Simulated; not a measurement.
Cell and atoms:

```
Te Pt
1.0
     4.05334    0.00000    0.00000
    -2.02667    3.51030    0.00000
     0.00000    0.00000    5.09096
Te Pt
2 1
Cartesian
  0.0000 2.3402 1.3596
  2.0267 1.1701 3.7314
  0.0000 0.0000 0.0000
```

Question: What crystal do these data define?

Answer: The compound is Te2Pt. It belongs to space group P-3m1 (No. 164) and has a primitive hexagonal lattice. It adopts the structure known as cadmium iodide (CdI₂, 1T) type. Atoms per cell: 3 (2 Te, 1 Pt). The polyhedra are PtTe6 octahedra; they share edges. Each Te has three Pt in a trigonal pyramidal arrangement at 2.71 Å. Around each Pt lie six Te in a distorted octahedral arrangement at 2.71 Å. The contacts within bonding distance build Te2Pt layers parallel to (001).

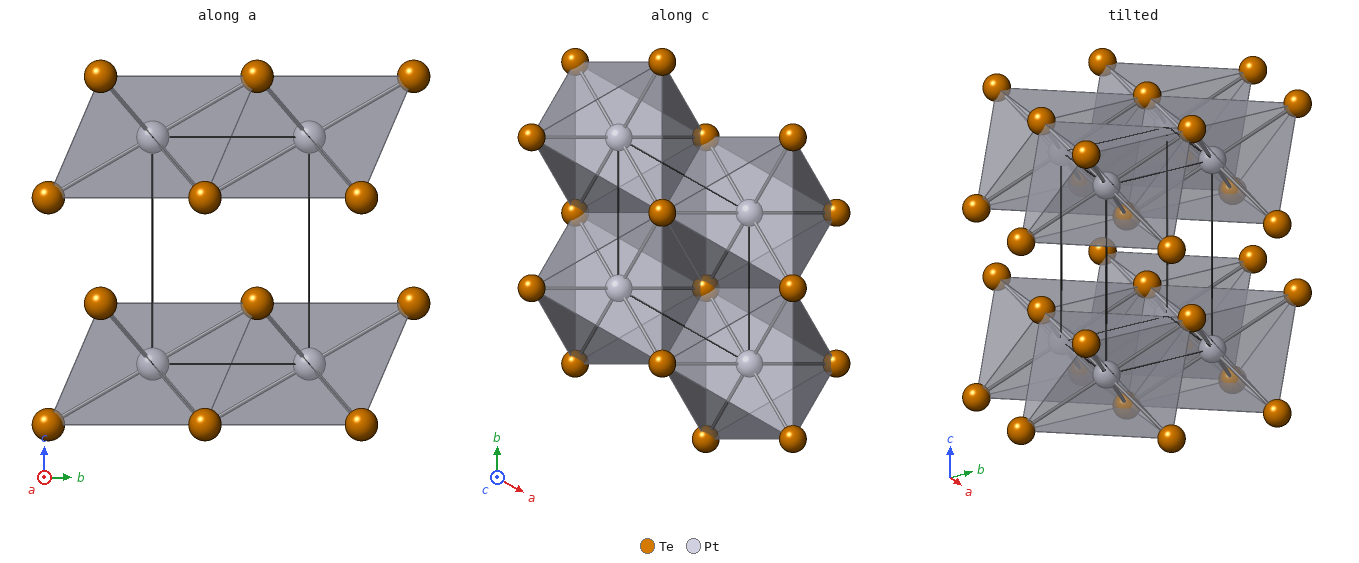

We look at a polyhedral model of the crystal along the a axis, along the c axis and slightly off an axis. The parallelepiped is the conventional unit cell. Some neighbours outside the box are added. Colours: tellurium orange, platinum light grey.

Its origin is a structure based on an entry of the Crystallography Open Database. Earlier steps of the study may have refined or changed the cell and positions. It was the input of a calculation with the program.

Cost: the PBE+D3(BJ) single point behind this (3 atoms in its input) took 6.6 s (wall time) on 2 threads of Intel Xeon Platinum 8259CL (Skylake/Cascade Lake), with a peak memory of 0.42 GiB. Launch command: `dft run input.yaml --threads 2 --pin off --max-ram 5632MiB --backend cpu --events-out ev --progress --plain --runs-dir out`. The host was shared with other jobs. The program was a development build.
